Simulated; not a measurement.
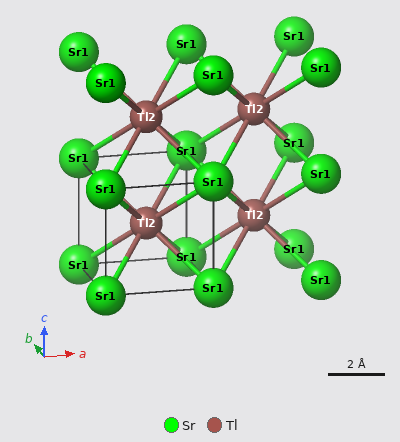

**Figure 1.** The input geometry of the first run (ball-and-stick view of the cell of the calculation, repeated 2 × 1 × 2, seen at an oblique angle; atoms are numbered from 1 in the order of the input). Near neighbours in the crystal (not all of them lie inside the picture): Sr has 8 Tl at 3.49 Å; Tl has 8 Sr at 3.49 Å.

**Two runs on SrTl**

System: SrTl (Pm-3m, 2 atoms in the cell).
Method of the first run: DFT, PBEsol, plane waves, PAW, no spin polarisation.

The structure derives from an entry of the Crystallography Open Database. Text and figures count atoms from 1; the logs count them from 0 in places.

Input file, the first run:
```yaml
crystal:
  lattice:
    - [4.032, 0.0, 0.0]
    - [0.0, 4.032, 0.0]
    - [0.0, 0.0, 4.032]
  atoms:
    - { symbol: Sr, position: [0.0, 0.0, 0.0] }
    - { symbol: Tl, position: [0.5, 0.5, 0.5] }
kpoints:
  mp_grid: { grid: [12, 12, 12], shift: [0.5, 0.5, 0.5] }
scf:
  occupations: { method: fermi_dirac, width: 0.1 }
hamiltonian:
  xc: pbesol
  pseudopotentials: { kind: paw }
relax:
  f_tol: 0.002
  max_steps: 80
  cell: {}
output:
  forces: true
  stress: true
```

Launched with:
```bash
dft run input.yaml --threads 1 --pin off --max-ram 2560MiB --backend cpu --events-out ev --progress --plain --runs-dir out
```

Hardware: 1 thread of AMD EPYC (Zen 3), 16 GiB of memory available, shared host.

Output, shortened to warnings, some set-up lines, iterations and results (the first run):
```
Basis set: ecut = 420 eV, 1309 PW (Γ), exchange–correlation on 54×54×54 points (8 copies of the dense FFT grid, shifted against one another)
Symmetry: 48 space group operations
k-points: 56 of 1728
Initial density: superposition of atomic densities (neutral atoms: chi_scale 0, normalization atom), corrected by the library's trained network
[...]
SCF iter   1: F=—  HF=-14788.859030 eV  |F-HF|=—  |Δ(HF+E_count)|=         —  Δρ=1.98e-3  dr2=2.00e-3  ethr=1.77e-3  ⟨swp⟩=8.5  Hψ=5640  notcnv=0
SCF iter   2: F=—  HF=-14788.859668 eV  |F-HF|=—  |Δ(HF+E_count)|=   6.38e-4  Δρ=1.04e-3  dr2=6.16e-4  ethr=8.68e-6  ⟨swp⟩=2.9  Hψ=2107  notcnv=0
SCF iter   3: F=—  HF=-14788.859563 eV  |F-HF|=—  |Δ(HF+E_count)|=   1.05e-4  Δρ=2.34e-4  dr2=4.08e-5  ethr=2.68e-6  ⟨swp⟩=2.0  Hψ=1467  notcnv=0
SCF iter   4: F=—  HF=-14788.859539 eV  |F-HF|=—  |Δ(HF+E_count)|=   2.45e-5  Δρ=8.15e-5  dr2=4.44e-6  ethr=1.77e-7  ⟨swp⟩=2.1  Hψ=1340  notcnv=0
SCF iter   5: F=—  HF=-14788.859539 eV  |F-HF|=—  |Δ(HF+E_count)|=   5.15e-7  Δρ=2.08e-5  dr2=1.95e-7  ethr=1.93e-8  ⟨swp⟩=2.0  Hψ=1500  notcnv=0
[... 17 lines ...]
SCF iter   3: F=—  HF=-14788.859948 eV  |F-HF|=—  |Δ(HF+E_count)|=   4.02e-9  Δρ=1.38e-6  dr2=1.08e-9  ethr=2.49e-11  ⟨swp⟩=2.1  Hψ=1274  notcnv=0
SCF iter   4: F=—  HF=-14788.859948 eV  |F-HF|=—  |Δ(HF+E_count)|=  8.55e-11  Δρ=2.93e-7  dr2=1.14e-10  ethr=4.69e-12  ⟨swp⟩=2.0  Hψ=1049  notcnv=0
SCF iter   5: F=-14788.859948 eV  HF=-14788.859948 eV  |F-HF|=9.09e-12  |Δ(HF+E_count)|=  3.09e-11  Δρ=7.31e-8  dr2=3.34e-12  ethr=1.00e-12  ⟨swp⟩=7.0  Hψ=4436  notcnv=0
SCF 4 converged in 5 iterations: F = -14788.859948 eV  dr2 = 3.34e-12
relax step   4: F+E_penalty+E_count = -14788.85994775 eV  Δ(F+E_penalty+E_count) = +7.585e-5 eV  max|allowed force component| = 2.077e-29 eV/Å  Δτ_max = 0.0000 Å  P = +0.001 …
basis re-selected at this cell: Δ(F+E_penalty+E_count) = +7.585e-5 eV, ΔP = -0.000 GPa vs the last step (what re-selecting the basis moved, of the pressure what is left beyond the Pulay correction that the steps carried, after the strain that the cell walked since its last selection, with what the …
SCF converged after 5 iterations
Free energy (F): -14788.859948 eV
Harris-Foulkes:  -14788.859948 eV  (|F-HF|=9.09e-12)
Internal energy: -14788.827650 eV  (E = F + TS)
E sigma→0 (E₀):  -14788.843799 eV
Entropy (-TS):   -0.032298 eV (-16.149 meV/atom)
Fermi energy:    8.998599 eV
--- Per-component energies (eV) ---
  E_band       = -100.215516
  E_kinetic    = 579.040363
  E_local      = -1593.253284  (includes V_loc(G=0)·N_el)
  E_nonlocal   = 522.053301
  E_hartree    = 505.978277
  E_xc         = -400.028794
  E_vxc        = -303.391646  (∫ρ·V_xc dr)
  E_paw        = -12662.769666  (= ΣΔE_a)
  E_vpaw       = -316.620814  (= ΣTr[D̂ρ^β])
  E_aug_tail   = 0.000033  (compensation charges beyond the density's cutoff)
  E_ewald      = -1740.020491
  E_core_change = 0.172612  (= ΣΔE_core)
  E_smearing   = -0.032298  (= −TS)
  E_closure    = 0.000000  (closes the sum)
  Σ components = -14788.859948   (vs F -14788.859948, Δ=0.00e0)
--- Forces (eV/Å), atoms counted from 1 ---
  atom   1  Sr    -0.00000000     0.00000000    -0.00000000
  atom   2  Tl     0.00000000    -0.00000000    -0.00000000
  max |Σ_I F_I| component: 4.26e-29 eV/Å
--- Stress (GPa, compression-positive) ---
        0.000951       0.000000      -0.000000
        0.000000       0.000951       0.000000
       -0.000000       0.000000       0.000951
  P = ⅓ Tr σ = 0.0010 GPa (0.010 kbar)
--- Relaxed structure (3 steps of the walk, 3 accepted, 1 SCFs on fresh bases) ---
  F+E_penalty+E_count = -14788.85994775 eV   max|allowed force component| = 2.077e-29 eV/Å   (the final SCF, on the basis selected at the relaxed cell)
  cell:  # Å, volume = 65.0051 Å³
    - [4.02083175338949, -8.987373223103326e-34, -9.62964972193618e-35]
    - [-8.987373223103326e-34, 4.02083175338949, 0.0]
    - [-9.62964972193618e-35, 0.0, 4.02083175338949]
  atoms:
    - { symbol: Sr, position: [2.8609915418692313e-35, -1.4926912400372355e-36, -1.492691239313185e-36] }
    - { symbol: Tl, position: [0.5000000000000001, 0.5000000000000001, 0.5000000000000001] }
```

The input of the second run differs as follows (lines with − go, lines with + come):
```diff
-  mp_grid: { grid: [12, 12, 12], shift: [0.5, 0.5, 0.5] }
+  mp_grid: { grid: [12, 12, 12] }
```

Predict how the results change.

The free energy of the second run is 2.5 meV per atom higher, which measures how much it depends on this numerical setting. The volume per atom goes from 32.50 to 32.46 Å³. The number of SCF iterations is the same. The irreducible k-points go from 56 to 84.

Output, shortened to warnings, some set-up lines, iterations and results (the second run):
```
Basis set: ecut = 420 eV, 1309 PW (Γ), exchange–correlation on 54×54×54 points (8 copies of the dense FFT grid, shifted against one another)
Symmetry: 48 space group operations
k-points: 84 of 1728
Initial density: superposition of atomic densities (neutral atoms: chi_scale 0, normalization atom), corrected by the library's trained network
[...]
SCF iter   1: F=—  HF=-14788.853945 eV  |F-HF|=—  |Δ(HF+E_count)|=         —  Δρ=1.93e-3  dr2=1.94e-3  ethr=1.77e-3  ⟨swp⟩=8.3  Hψ=8458  notcnv=0
SCF iter   2: F=—  HF=-14788.854607 eV  |F-HF|=—  |Δ(HF+E_count)|=   6.62e-4  Δρ=1.00e-3  dr2=5.77e-4  ethr=8.45e-6  ⟨swp⟩=2.9  Hψ=3167  notcnv=0
SCF iter   3: F=—  HF=-14788.854484 eV  |F-HF|=—  |Δ(HF+E_count)|=   1.23e-4  Δρ=2.05e-4  dr2=3.47e-5  ethr=2.51e-6  ⟨swp⟩=2.0  Hψ=2193  notcnv=0
SCF iter   4: F=—  HF=-14788.854459 eV  |F-HF|=—  |Δ(HF+E_count)|=   2.47e-5  Δρ=6.84e-5  dr2=2.74e-6  ethr=1.51e-7  ⟨swp⟩=2.0  Hψ=2262  notcnv=0
SCF iter   5: F=—  HF=-14788.854459 eV  |F-HF|=—  |Δ(HF+E_count)|=   5.69e-7  Δρ=2.24e-5  dr2=2.16e-7  ethr=1.19e-8  ⟨swp⟩=2.0  Hψ=1982  notcnv=0
[... 17 lines ...]
SCF iter   3: F=—  HF=-14788.855019 eV  |F-HF|=—  |Δ(HF+E_count)|=   4.78e-9  Δρ=1.42e-6  dr2=1.30e-9  ethr=3.12e-11  ⟨swp⟩=2.1  Hψ=1915  notcnv=0
SCF iter   4: F=—  HF=-14788.855019 eV  |F-HF|=—  |Δ(HF+E_count)|=  2.55e-11  Δρ=3.19e-7  dr2=1.29e-10  ethr=5.64e-12  ⟨swp⟩=2.0  Hψ=1556  notcnv=0
SCF iter   5: F=-14788.855019 eV  HF=-14788.855019 eV  |F-HF|=0.00e0  |Δ(HF+E_count)|=  3.27e-11  Δρ=7.80e-8  dr2=3.77e-12  ethr=1.00e-12  ⟨swp⟩=5.8  Hψ=7030  notcnv=0
SCF 4 converged in 5 iterations: F = -14788.855019 eV  dr2 = 3.77e-12
relax step   4: F+E_penalty+E_count = -14788.85501861 eV  Δ(F+E_penalty+E_count) = +8.191e-5 eV  max|allowed force component| = 2.630e-30 eV/Å  Δτ_max = 0.0000 Å  P = +0.001 …
basis re-selected at this cell: Δ(F+E_penalty+E_count) = +8.191e-5 eV, ΔP = -0.000 GPa vs the last step (what re-selecting the basis moved, of the pressure what is left beyond the Pulay correction that the steps carried, after the strain that the cell walked since its last selection, with what the …
SCF converged after 5 iterations
Free energy (F): -14788.855019 eV
Harris-Foulkes:  -14788.855019 eV  (|F-HF|=0.00e0)
Internal energy: -14788.813205 eV  (E = F + TS)
E sigma→0 (E₀):  -14788.834112 eV
Entropy (-TS):   -0.041814 eV (-20.907 meV/atom)
Fermi energy:    9.018776 eV
--- Per-component energies (eV) ---
  E_band       = -99.810727
  E_kinetic    = 579.120656
  E_local      = -1592.051391  (includes V_loc(G=0)·N_el)
  E_nonlocal   = 522.010902
  E_hartree    = 505.579678
  E_xc         = -400.045878
  E_vxc        = -303.417145  (∫ρ·V_xc dr)
  E_paw        = -12662.777145  (= ΣΔE_a)
  E_vpaw       = -316.633115  (= ΣTr[D̂ρ^β])
  E_aug_tail   = 0.000033  (compensation charges beyond the density's cutoff)
  E_ewald      = -1740.822673
  E_core_change = 0.172612  (= ΣΔE_core)
  E_smearing   = -0.041814  (= −TS)
  E_closure    = 0.000000  (closes the sum)
  Σ components = -14788.855019   (vs F -14788.855019, Δ=0.00e0)
--- Forces (eV/Å), atoms counted from 1 ---
  atom   1  Sr     0.00000000     0.00000000     0.00000000
  atom   2  Tl    -0.00000000    -0.00000000     0.00000000
  max |Σ_I F_I| component: 5.26e-30 eV/Å
--- Stress (GPa, compression-positive) ---
        0.001430       0.000000       0.000000
        0.000000       0.001430       0.000000
        0.000000       0.000000       0.001430
  P = ⅓ Tr σ = 0.0014 GPa (0.014 kbar)
--- Relaxed structure (3 steps of the walk, 3 accepted, 1 SCFs on fresh bases) ---
  F+E_penalty+E_count = -14788.85501861 eV   max|allowed force component| = 2.630e-30 eV/Å   (the final SCF, on the basis selected at the relaxed cell)
  cell:  # Å, volume = 64.9153 Å³
    - [4.018978930061969, 1.0271626370065257e-33, 1.6049416203226965e-35]
    - [1.0271626370065257e-33, 4.018978930061969, 1.6049416203226965e-35]
    - [1.6049416203226965e-35, 1.6049416203226965e-35, 4.018978930061969]
  atoms:
    - { symbol: Sr, position: [1.1941529913955198e-35, 4.975637463798042e-37, -9.951274926727223e-37] }
    - { symbol: Tl, position: [0.5, 0.5, 0.5] }
```

The two runs side by side:

```tsv
quantity	the first run	the second run
outcome	converged	converged
free energy per atom (eV)	−7394.4300	−7394.4275
energy per atom, smearing taken to zero (eV)	−7394.4219	−7394.4171
pressure (GPa)	0.00	0.00
volume per atom (Å³)	32.50	32.46
largest force (eV/Å)	0.000	0.000
SCF iterations	19	19
irreducible k-points	56	84
wall time (shared host)	9.8 s	12 s
```

For both runs: Spin–orbit coupling is left out, which matters for Tl.
